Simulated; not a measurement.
SrMg2Sb2: single-point calculation

System: SrMg2Sb2 (5 atoms in the cell).
Method: DFT PBEsol, scalar-relativistic, plane waves, PAW, no spin polarisation.

The structure derives from an entry of the Crystallography Open Database. Figures and captions count atoms from 1; the log counts them from 0 in places.

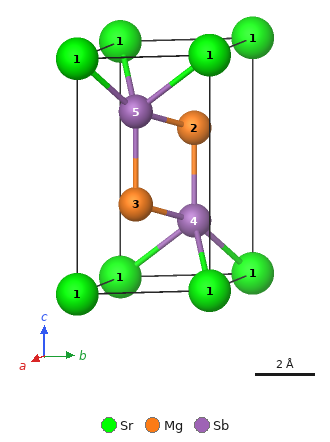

*The structure as given in the input (ball-and-stick view of the cell of the calculation, seen slightly off an axis; atoms are numbered from 1 in the order of the input).*

Near neighbours in the crystal (not all of them lie inside the picture): Sr has 6 Sb at 3.36 Å; Mg has 4 Sb at 2.77 to 3.19 Å; Sb has 4 Mg at 2.77 to 3.19 Å and 3 Sr at 3.36 Å.

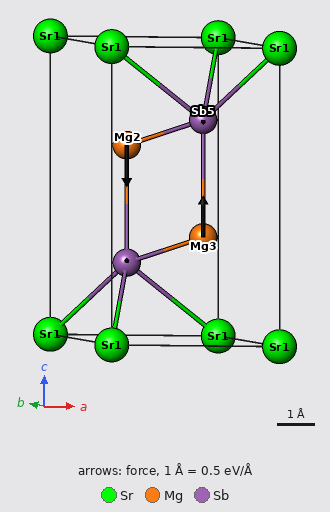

*Forces on the atoms as black arrows (ball-and-stick view of the cell of the calculation, seen at an oblique angle; atoms are numbered from 1 in the order of the input).*

The largest act on Mg2, Mg3 (0.57 eV/Å). The geometry is not a stationary point of this energy.

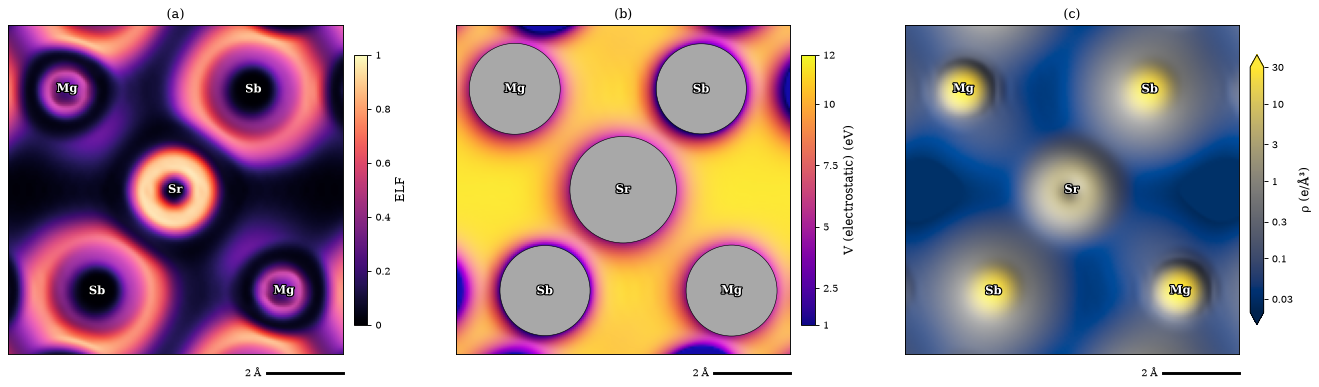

*(a) electron localisation function; (b) electrostatic potential (local pseudopotential plus Hartree) felt by an electron; (c) valence pseudo-density on the (110) plane of the conventional cell. Grey discs, where drawn, cover atomic cores.*

Atoms in the plane: Sr, Mg and Sb. Sr–Sb (3.36 Å): ρ is about 0.14 e/Å³ halfway; the ELF peaks at about 0.65 in the valence shell of Sb, 1.4 Å from its nucleus, and drops to about 0.10 between the two atoms, which marks a largely ionic contact. Away from the nuclei the density in this plane falls to 0.01 e/Å³ at its lowest. The strong features right at Sr lie inside the PAW spheres (semicore, d or f shells) and say nothing about bonding. Outside the cores the potential energy rises away from the atoms and is highest about 2.7 Å from the nearest atoms; outside the discs it spans about 10 eV, and its zero is arbitrary. Core electrons are frozen (PAW), so the fields are smoothed inside the atomic spheres.

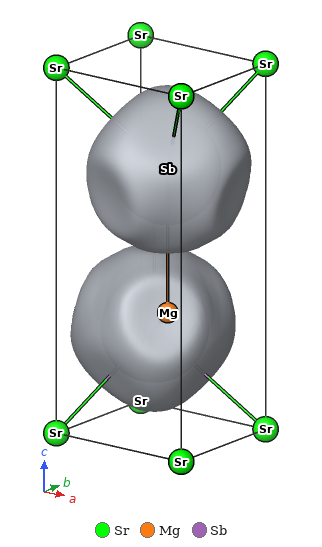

*Isosurface of the ELF at 0.55 (grey), seen slightly off an axis. Only the valence region is drawn (cores and ρ < 0.01 e/Å³ removed). Sticks mark near contacts. The outline is the cell set on symmetry axes.*

Profiles from the grid: Mg–Sb (2.77 Å): the ELF is about 0.75 at the midpoint. Sr–Sb (3.36 Å): the ELF peaks at about 0.65 in the valence shell of Sb, 1.4 Å from its nucleus, and drops to about 0.10 between the two atoms (a largely ionic contact).

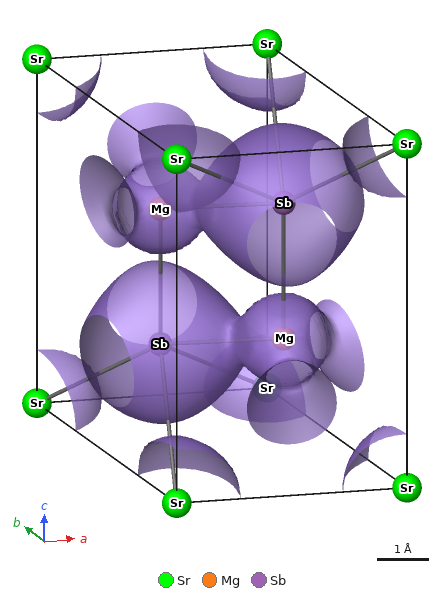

*Isosurface of the valence pseudo-density at 0.15 e/Å³ (purple), seen at an oblique angle. Sticks mark near contacts. The outline is the cell set on symmetry axes.*

At this value the density is joined into sheets; it holds about 90 % of the electrons treated as valence (semicore included). It is pinched off along the Sr–Sb (3.36 Å) and Mg–Sb (3.19 Å) contacts. On the grid the lowest density along these lines, outside the cores, is 0.2 e/Å³ (Mg–Sb, 2.77 Å), 0.12 e/Å³ (Sr–Sb, 3.36 Å) and 0.1 e/Å³ (Mg–Sb, 3.19 Å).

The input that produced these results follows, with the program's output.

### Input
```yaml
crystal:
  lattice:
    - [4.594909018, 0.0, 0.0]
    - [-2.297454509, 3.9793079377, 0.0]
    - [0.0, 0.0, 8.0916347807]
  atoms:
    - { symbol: Sr, position: [0.0, 0.0, 0.0] }
    - { symbol: Mg, position: [0.3333333333, 0.6666666667, 0.6476750692] }
    - { symbol: Mg, position: [0.6666666667, 0.3333333333, 0.3523249308] }
    - { symbol: Sb, position: [0.3333333333, 0.6666666667, 0.2539742978] }
    - { symbol: Sb, position: [0.6666666667, 0.3333333333, 0.7460257022] }
basis:
  ecutwfc: 520.0
kpoints:
  mp_grid: { grid: [9, 9, 4] }
hamiltonian:
  xc: pbesol
scf:
  occupations: { method: gaussian, width: 0.05 }
output:
  forces: true
  stress: true
  eigenvalues: true
  write_density: true
  write_potential: true
  elf: true
  volumetric_format: npy
```

Launch command:
```bash
dft run input.yaml --threads 1 --pin off --max-ram 2048MiB --backend cpu --events-out ev --progress --plain --runs-dir out
```

### Output
```
Engine: dft, aarch64-unknown-linux-gnu
Pseudopotentials: kind: paw
Pseudopotential: Sr, paw, valence charge 10, recommended cutoff 420 eV (normal), Sr.paw
Pseudopotential: Mg, paw, valence charge 10, recommended cutoff 420 eV (normal), Mg.paw
Pseudopotential: Sb, paw, valence charge 15, recommended cutoff 420 eV (normal), Sb.paw
Functional definition: PBEsol
  exchange = pbesol_x
  correlation = pbesol_c
Crystal: 5 atoms, lattice volume = 147.952 Å³
Basis set: ecut = 520 eV, 3997 PW (Γ), exchange–correlation on 72×72×128 points (8 copies of the dense FFT grid, shifted against one another)
Bands: 36, of which v1, the nominal top of the filled ones, is band 30 counted from 1 (29 counted from 0)
Symmetry: 12 space group operations
Space group: P-3m1 (ITA 164), of the structure as read, at distance tolerance 5.3e-5 Å
k-points: 43 of 324
Non-local potential: Sr, projectors of the file, l = 0: 3, l = 1: 2, l = 2: 2
Non-local potential: Mg, projectors of the file, l = 0: 3, l = 1: 2, l = 2: 1
Non-local potential: Sb, projectors of the file, l = 0: 2, l = 1: 2, l = 2: 2, l = 3: 2
PAW form: soft (Blöchl's): semilocal exchange-correlation on the pseudo side does not see the compensation charge
PAW frozen core: Sr, regenerated for the run's functional, and the local potential with it (the file was generated under x = pbe(κ = 0.804, μ = 0.2195149727645171), c = pbe(β = 0.06672455060314922))
PAW frozen core: Mg, regenerated for the run's functional, and the local potential with it (the file was generated under x = pbe(κ = 0.804, μ = 0.2195149727645171), c = pbe(β = 0.06672455060314922))
PAW frozen core: Sb, regenerated for the run's functional, and the local potential with it (the file was generated under x = pbe(κ = 0.804, μ = 0.2195149727645171), c = pbe(β = 0.06672455060314922))
PAW one-centre angular grid: Sr, 110 points (default); XC on 64 Gauss nodes
PAW one-centre angular grid: Mg, 110 points (default); XC on 64 Gauss nodes
PAW one-centre angular grid: Sb, 590 points (default); XC on 64 Gauss nodes
Initial density: superposition of atomic densities (neutral atoms: chi_scale 0, normalization atom), corrected by the library's trained network
Initial wavefunctions: pseudopotential atomic-orbital guess
Functional: x = pbesol(κ = 0.804, μ = 0.12345679012345678), c = pbesol(β = 0.046)
SCF iter   1: F=—  HF=-20136.133577 eV  |F-HF|=—  |Δ(HF+E_count)|=         —  Δρ=3.21e-3  dr2=2.00e-2  ethr=1.77e-3  ⟨swp⟩=9.5  Hψ=8246  notcnv=0
preconditioner: auto → Resta (q_TF=auto, 2.347 Å⁻¹)  ε∞=4.3  [insulator: Δε(μ)=1.019 eV  Ē_g=6.723 eV  σ=0.050 eV  W_gap=1.00  n_scr=36 (ndim 8)  ℏωp=12.2 eV  f_vac=0.025  D(μ)=0.00/eV (n_scr^D=0)  ε∞_Penn≈4.3]
SCF iter   2: F=—  HF=-20136.130551 eV  |F-HF|=—  |Δ(HF+E_count)|=   3.03e-3  Δρ=1.84e-3  dr2=8.54e-3  ethr=3.34e-5  ⟨swp⟩=2.1  Hψ=2638  notcnv=0  defer=7
SCF iter   3: F=—  HF=-20136.129845 eV  |F-HF|=—  |Δ(HF+E_count)|=   7.06e-4  Δρ=5.50e-4  dr2=2.56e-3  ethr=1.42e-5  ⟨swp⟩=2.7  Hψ=2430  notcnv=0  defer=7
SCF iter   4: F=—  HF=-20136.129517 eV  |F-HF|=—  |Δ(HF+E_count)|=   3.29e-4  Δρ=2.32e-4  dr2=3.18e-4  ethr=4.26e-6  ⟨swp⟩=2.0  Hψ=1668  notcnv=0  defer=7
SCF iter   5: F=—  HF=-20136.129519 eV  |F-HF|=—  |Δ(HF+E_count)|=   2.85e-6  Δρ=6.49e-5  dr2=1.10e-5  ethr=5.30e-7  ⟨swp⟩=2.0  Hψ=1765  notcnv=0  defer=7
SCF iter   6: F=—  HF=-20136.129527 eV  |F-HF|=—  |Δ(HF+E_count)|=   7.80e-6  Δρ=2.59e-5  dr2=1.91e-6  ethr=1.83e-8  ⟨swp⟩=2.0  Hψ=2425  notcnv=0  defer=25
SCF iter   7: F=—  HF=-20136.129528 eV  |F-HF|=—  |Δ(HF+E_count)|=   5.11e-7  Δρ=7.22e-6  dr2=1.06e-7  ethr=3.19e-9  ⟨swp⟩=2.0  Hψ=2398  notcnv=0  defer=25
SCF iter   8: F=-20136.129528 eV  HF=-20136.129528 eV  |F-HF|=1.38e-8  |Δ(HF+E_count)|=   7.03e-8  Δρ=2.19e-6  dr2=2.48e-8  ethr=1.67e-10  ⟨swp⟩=15.3  Hψ=12542  notcnv=0
SCF 1 converged in 8 iterations: F = -20136.129528 eV  dr2 = 2.48e-8
  greatest PAW one-centre occupation: 1.000 electrons in one spin orbital (limit 2), on the Mg atom at site 2 (counted from 0), in its partial waves of l = 0
SCF converged after 8 iterations
Free energy (F): -20136.129528 eV
Harris-Foulkes:  -20136.129528 eV  (|F-HF|=1.38e-8)
Internal energy: -20136.129528 eV  (E = F + TS)
E sigma→0 (E₀):  -20136.129528 eV
Fermi energy:    7.493363 eV
--- Per-component energies (eV) ---
  E_band       = -1178.673591
  E_kinetic    = 814.468773
  E_local      = -7628.425339  (includes V_loc(G=0)·N_el)
  E_nonlocal   = 1126.312721
  E_hartree    = 3014.959315
  E_xc         = -504.834232
  E_vxc        = -430.496145  (∫ρ·V_xc dr)
  E_paw        = -12210.014859  (= ΣΔE_a)
  E_vpaw       = -1090.447800  (= ΣTr[D̂ρ^β])
  E_aug_tail   = -0.000006  (compensation charges beyond the density's cutoff)
  E_ewald      = -4749.511687
  E_core_change = 0.915786  (= ΣΔE_core)
  E_smearing   = -0.000000  (= −TS)
  E_closure    = 0.000000  (closes the sum)
  Σ components = -20136.129528   (vs F -20136.129528, Δ=0.00e0)
--- Forces (eV/Å), atoms counted from 1 ---
  atom   1  Sr    -0.00000000    -0.00000000     0.00000000
  atom   2  Mg     0.00000000     0.00000000    -0.57272036
  atom   3  Mg    -0.00000000    -0.00000000     0.57272036
  atom   4  Sb    -0.00000000     0.00000000     0.06891689
  atom   5  Sb     0.00000000    -0.00000000    -0.06891689
  max |Σ_I F_I| component: 2.78e-17 eV/Å
--- Stress (GPa, compression-positive) ---
        2.295796       0.000000      -0.000000
       -0.000000       2.295796      -0.000000
       -0.000000      -0.000000      -2.326492
  P = ⅓ Tr σ = 0.7550 GPa (7.550 kbar)
--- Band table (eV; the first three rows and the last of 43) ---
  k-point 0: bands = ["-68.5089", "-68.5087", "-35.4648", "-35.4622", "-35.4447", "-35.4447", "-35.4432", "-35.4432", "-28.1945", "-20.7284", "-20.7284", "-20.7284", "-20.7284", "-20.7142", "-20.7138", "-20.7054", "-20.7054", "-20.7050", "-20.7050", "-10.2942", "-10.2129", "-10.2129", "-2.5357", "-1.7261", "3.1655", "6.1180", "6.1180", "6.9170", "6.9672", "6.9672", "8.4594", "8.8655", "9.4424", "9.9009", "9.9009", "10.5316"]
  k-point 1: bands = ["-68.5089", "-68.5087", "-35.4648", "-35.4622", "-35.4447", "-35.4447", "-35.4432", "-35.4432", "-28.1945", "-20.7287", "-20.7287", "-20.7281", "-20.7281", "-20.7141", "-20.7139", "-20.7054", "-20.7054", "-20.7050", "-20.7050", "-10.2944", "-10.2129", "-10.2129", "-2.4394", "-1.8697", "3.5234", "5.8792", "6.2010", "6.2010", "6.8193", "6.8193", "8.8830", "9.4151", "9.7013", "9.8179", "9.8179", "10.7873"]
  k-point 2: bands = ["-68.5089", "-68.5087", "-35.4648", "-35.4622", "-35.4447", "-35.4447", "-35.4432", "-35.4432", "-28.1945", "-20.7288", "-20.7288", "-20.7280", "-20.7280", "-20.7140", "-20.7139", "-20.7054", "-20.7054", "-20.7050", "-20.7050", "-10.2945", "-10.2129", "-10.2129", "-2.2243", "-2.1297", "4.2504", "4.7995", "6.3478", "6.3478", "6.6129", "6.6129", "8.9065", "9.4713", "9.7366", "9.7366", "10.9400", "11.3946"]
  k-point 42: bands = ["-68.5088", "-68.5088", "-35.4636", "-35.4636", "-35.4450", "-35.4440", "-35.4440", "-35.4430", "-28.1903", "-20.7284", "-20.7284", "-20.7284", "-20.7269", "-20.7126", "-20.7126", "-20.7050", "-20.7050", "-20.7049", "-20.7048", "-10.2850", "-10.2850", "-10.2576", "-1.4115", "-1.4115", "3.5011", "3.5011", "4.3854", "4.4476", "5.7496", "5.7496", "8.8578", "8.8578", "10.3352", "10.7750", "11.8406", "11.8406"]
```

### Results in brief

| quantity | value |
| --- | --- |
| outcome | converged |
| space group (tolerance 0.01 Å) | P-3m1 (164) |
| electrons treated | 60 |
| free energy | −20136.1295 eV |
| Fermi energy | 7.493 eV |
| gap on the k-point mesh | 1.05 eV |
| pressure | 0.76 GPa |
| largest force (length of the vector) | 0.573 eV/Å |
| hardware | 1 thread of Arm Neoverse V2, 24 GiB of memory available, shared host |
| wall time | 17 s |
| peak memory | 0.54 GiB |
